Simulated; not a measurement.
System: GaN, space group P6_3mc (No. 186).

Input of the run:
```
crystal:
  lattice:
    - [3.1733086185, 0.0, 0.0]
    - [-1.5866543092, 2.7481658777, 0.0]
    - [0.0, 0.0, 5.1699942632]
  atoms:
    - { symbol: Ga, position: [0.3333333333, 0.6666666667, -0.0007953834] }
    - { symbol: Ga, position: [0.6666666667, 0.3333333333, 0.4992046166] }
    - { symbol: "N", position: [0.3333333333, 0.6666666667, 0.3757953834] }
    - { symbol: "N", position: [0.6666666667, 0.3333333333, 0.8757953834] }
basis:
  ecutwfc: 420
kpoints:
  mp_grid: { grid: [12, 12, 6] }
hamiltonian:
  xc: pbe
scf:
  occupations: { method: fixed }
output:
  eigenvalues: true
phonons:
  method: dfpt
  dielectric: true
  rigid_motions: translations
  eigenvectors: true
```

Launched with:
```bash
dft run input.yaml --threads 1 --pin off --max-ram 3072MiB --backend cpu --events-out ev --progress --plain --runs-dir out
```

Calculation: infrared-active and silent optical phonons at the zone centre of an insulator with atoms at rest in the given cell, intensity summed over the level, zero macroscopic field, imaginary frequencies are negative; PAW. Level: PBE, no spin polarisation.

- wave cutoff: 420 eV
- k mesh: 12×12×6
- occupations: fixed
- pressure: 8 GPa

Predict the infrared spectrum of the zone-centre phonons.

The strongest infrared line is at 557.9 cm⁻¹, followed by 535.6 (55 % of it).

```csv
frequency (cm⁻¹),degeneracy,infrared ((D/Å)²/amu)
134.3,2,0
333.3,1,0
535.6,1,30
557.9,2,54.2
568.3,2,0
693.2,1,0
```

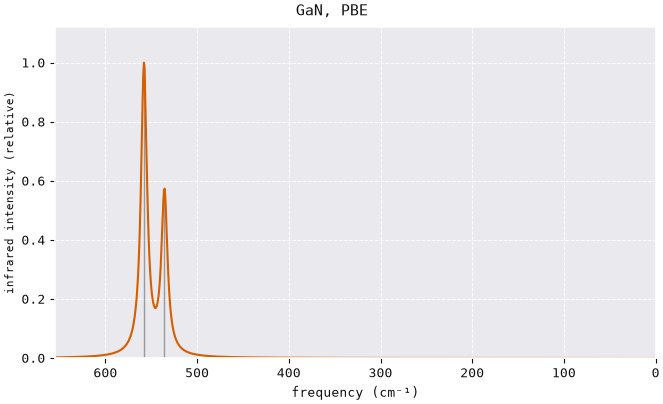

Lines are broadened by Lorentzians of 8 cm⁻¹ full width; the spectrum is scaled to its strongest line. These are zero-field (TO) frequencies; inactive modes don't show.

Caveats: response not fully shown to be converged on the k mesh.

Cost: the PBE phonon run behind this needed 1.7 min on one thread of AMD EPYC 9R45 (Zen 5), with a peak memory of 1.4 GiB. The host was shared with other jobs. The program was a development build.
